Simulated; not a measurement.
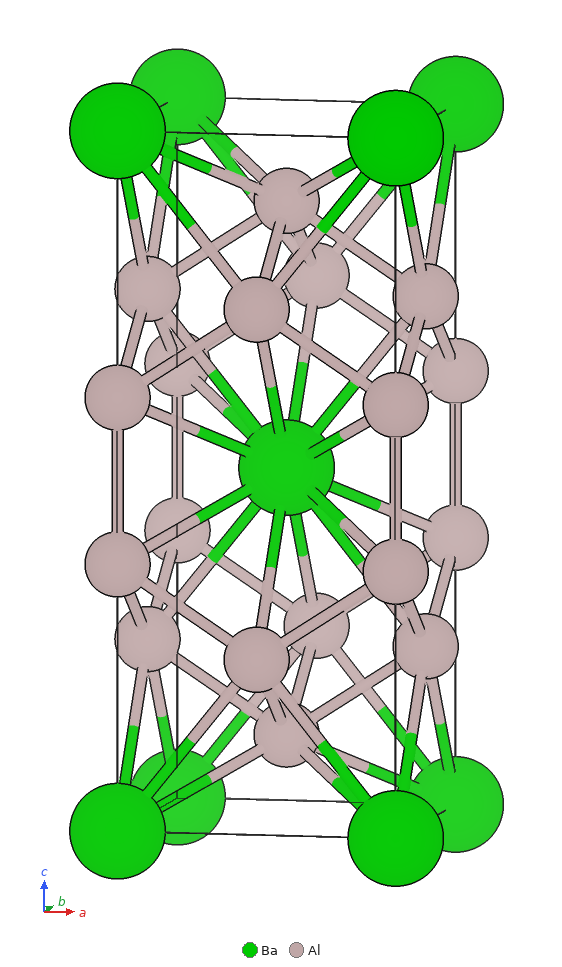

View slightly off an axis, drawn as a ball-and-stick model. Lines trace the edges of the conventional unit cell.

BaAl4, space group I4/mmm (No. 139), a = 4.569 Å, b = 4.569 Å, c = 11.330 Å, α = 90.00°, β = 90.00°, γ = 90.00°. It goes back to a structure listed in the Materials Project. Earlier steps of the study may have refined or changed the cell and positions. A calculation with the program used it as input.

This one geometry was computed with an electronic-structure code (DFT, plane waves, PAW) at four levels of theory: PBE, LDA, r2SCAN and PBE with spin-orbit coupling.

Which level gives the highest pressure at this volume, and what does that say about its equilibrium volume?

Highest: PBE (0.0 GPa), r2SCAN (-0.1 GPa) and PBE with spin-orbit coupling (0.0 GPa), which points to the largest equilibrium volume. Lowest, with the smallest volume: LDA (-3.0 GPa). Levels within 0.5 GPa of each other can't be told apart.

How does the band gap change with the level of theory?

All levels give a metal.

Collect the results in a table.

| level | cutoff (eV) | k-mesh of the run's cell | gap (eV) | pressure (GPa) |
| --- | --- | --- | --- | --- |
| PBE | 420 | 12×12×12 | metal | 0.0 |
| LDA | 420 | 12×12×12 | metal | -3.0 |
| r2SCAN | 500 | 12×12×12 | metal | -0.1 |
| PBE with spin-orbit coupling | 420 | 12×12×12 | metal | 0.0 |

Gaps are taken on the k-mesh, the band path or extra points of each run.

Wall-clock times with 5 atoms in the input: LDA single point, 59 s on 2 threads; r2SCAN single point, 1.7 min on 2 threads; PBE single point with spin-orbit coupling, 1.8 min on 2 threads; PBE single point, 2.9 min on one thread. They ran on AMD EPYC 7R43 (Zen 3) or Arm Neoverse V2. The times give a sense of scale, and aren't a controlled comparison. The hosts were shared, so the times are rough. The program was a development build.
